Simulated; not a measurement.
**CrI2: density, localisation and related maps**

The calculation's input:

```
crystal:
  lattice:
    - [2.0171614785, -3.4645463045, 0.0]
    - [2.0171614785, 3.4645463045, 0.0]
    - [0.0, 0.0, 13.1654639288]
  atoms:
    - { symbol: Cr, position: [0.3370724401, 0.6629275599, 0.8793532019], spin: 4.03 }
    - { symbol: Cr, position: [0.6629275599, 0.3370724401, 0.3793532019], spin: 4.03 }
    - { symbol: I, position: [0.6701843258, 0.3298156742, 0.7562183776] }
    - { symbol: I, position: [0.3298156742, 0.6701843258, 0.2562183776] }
    - { symbol: I, position: [0.9963337608, 0.0036662392, 0.5034284205] }
    - { symbol: I, position: [0.0036662392, 0.9963337608, 0.0034284205] }
basis:
  ecutwfc: 420
kpoints:
  mp_grid: { grid: [10, 10, 4] }
hamiltonian:
  xc: pbe
  dispersion: d3bj
scf:
  occupations: { method: gaussian, width: 0.1 }
output:
  forces: true
  stress: true
  eigenvalues: true
  populations: true
  write_density: true
  write_potential: true
  elf: true
  volumetric_format: npy
magnetization:
  spin_polarized: true
relax:
  adjacent_minimum: "off"
  f_tol: 0.005
  max_steps: 80
  cell: { stress_tol: 0.05 }
```

Launched as:

```sh
dft run input.yaml --threads 1 --pin off --max-ram 2560MiB --backend cpu --events-out ev --progress --plain --runs-dir out
```

Below, planes, directions and counts refer to the conventional cell (a = 4.02 Å, b = 4.01 Å, c = 13.06 Å, α = 90.00°, β = 90.00°, γ = 120.05°).

The fields are those of the relaxed geometry.

Space group P6₃mc; spin-polarised.

Theory: DFT PBE+D3(BJ), scalar-relativistic, plane waves, PAW.

Core electrons are frozen (PAW), and the valence fields are smoothed inside the atomic spheres.

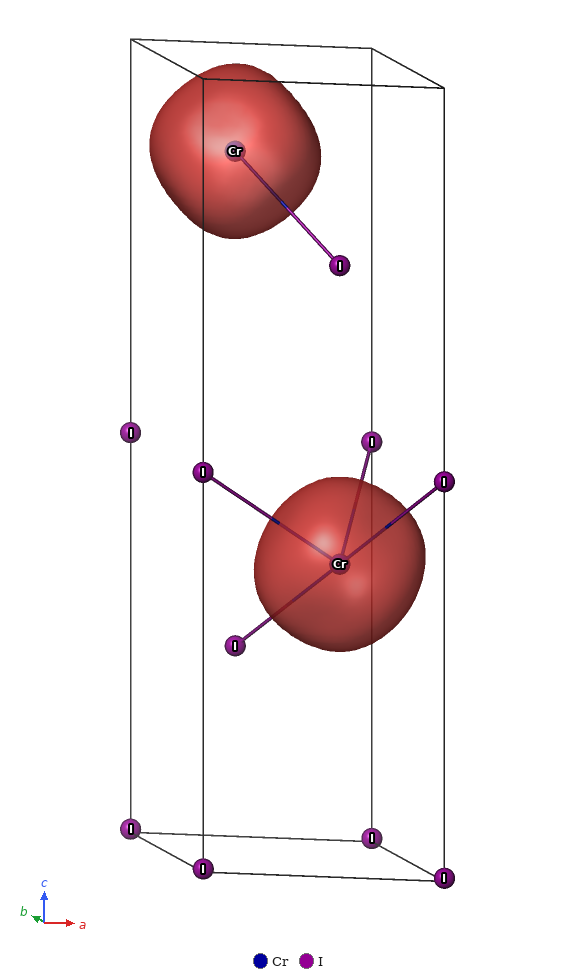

Figure 1. Isosurface of the magnetisation density (up minus down) at +0.04 e/Å³ (red), seen slightly off an axis. Sticks mark near contacts.

**Describe the spin distribution.**

The spin density sits on Cr: +3.7 μB (×2) in one cell of 6 atoms: parallel moments (a ferromagnetic arrangement) in this solution. The cell of the calculation (6 atoms) carries 8.0 μB of net spin moment.

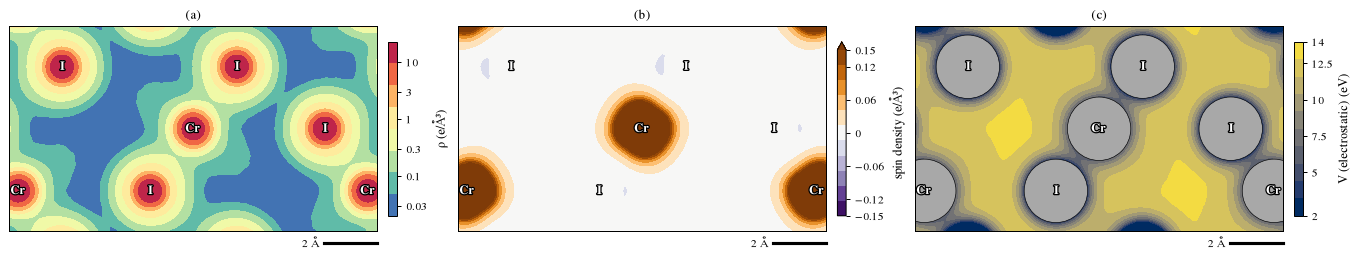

Figure 2. (a) valence charge density (pseudo); (b) spin density; (c) electrostatic potential (local pseudopotential plus Hartree) felt by an electron on the (110) plane of the conventional cell. Grey discs cover the atomic cores in the potential map.

**Read the bonding off the picture.**

- The plane passes through Cr and I nuclei.
- Cr–I (2.83 Å): the density is about 0.32 e/Å³ at the midpoint, with its minimum of 0.27 e/Å³ about 1.2 Å from Cr.
- Between the atoms the lowest density in this plane is 0.007 e/Å³.
- Outside the cores the potential energy rises away from the atoms and is highest about 2.7 Å from the nearest atoms; its zero is arbitrary.

**Does the calculation make it a metal, or give it a gap?**

It has no gap at the Fermi level in this calculation; for some compounds with open d or f shells that is a failure of the functional, or of the magnetic order tried, and not a property.

A run of the PBE+D3(BJ) cell relaxation behind this (6 atoms in its input) needed 16 min of wall time on one thread of Intel Xeon at 2.6 GHz (Ice Lake), with a peak memory of 1.5 GiB. The host was shared, so the time is rough. The program was a development build.
